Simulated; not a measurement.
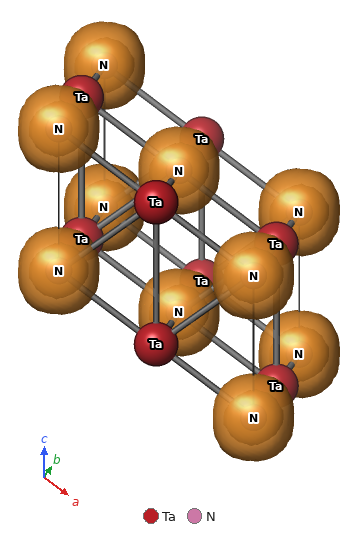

The picture shows: TaN. Isosurface of the electron localisation function at 0.75 (orange), seen slightly off an axis. Core shells and regions of very low density are left out. Sticks mark near contacts.

Space group C2/m; changed on purpose from its base cell (engineering shear strain xz -0.3000, normal strain along z +0.0267); PAW files of the earlier set (soft_1).

Method: DFT PBE, scalar-relativistic, plane waves, PAW.

Core electrons are frozen (PAW), and the valence fields are smoothed inside the atomic spheres.

The calculation's input:

```
crystal:
  lattice:
    - [-0.3312168385, 2.208112257, 2.2670688543]
    - [1.8768954184, 0.0, 1.9358520157]
    - [2.208112257, 2.208112257, -0.3312168385]
  atoms:
    - { symbol: Ta, position: [0.5, 0.5, 0.5] }
    - { symbol: "N", position: [0.0, 0.0, 0.0] }
basis:
  ecutwfc: 520.0
kpoints:
  mp_grid: { grid: [18, 18, 18] }
hamiltonian:
  xc: pbe
  pseudopotentials: { kind: paw, paw: { folder: soft_1 } }
scf:
  occupations: { method: gaussian, width: 0.15 }
output:
  forces: true
  stress: true
  eigenvalues: true
  write_density: true
  write_potential: true
  elf: true
  volumetric_format: npy
```

Launched as:

```sh
dft run input.yaml --threads 1 --pin off --max-ram 2048MiB --backend cpu --events-out ev --progress --plain --runs-dir out
```

Below, planes, directions and counts refer to the conventional cell (a = 4.47 Å, b = 4.42 Å, c = 2.70 Å, α = 90.00°, β = 125.58°, γ = 90.00°).

**Identify the bonds, lone pairs and shells in this picture.**

The surface consists of two regions wrapped around N (the valence shell of each), counted in one cell of 4 atoms. Any copies at cell faces, edges or corners count once.

Values along some short contacts:
Ta–N (2.21 Å): the ELF peaks at about 0.80 in the valence shell of N, 0.7 Å from its nucleus, and is about 0.15 at the midpoint: no localised pair shows between them. Ta–Ta (2.70 Å): the ELF is about 0.45 at the midpoint.

**Does the calculation give a band gap?**

It has no gap at the Fermi level in this calculation; for some compounds with open d or f shells that is a failure of the functional, or of the magnetic order tried, and not a property.

The PBE single point behind this (2 atoms in its input) took 71 s of wall time on one thread of Arm Neoverse N1, with a peak memory of 0.76 GiB. The host was shared, so the time is rough. The program was a development build.
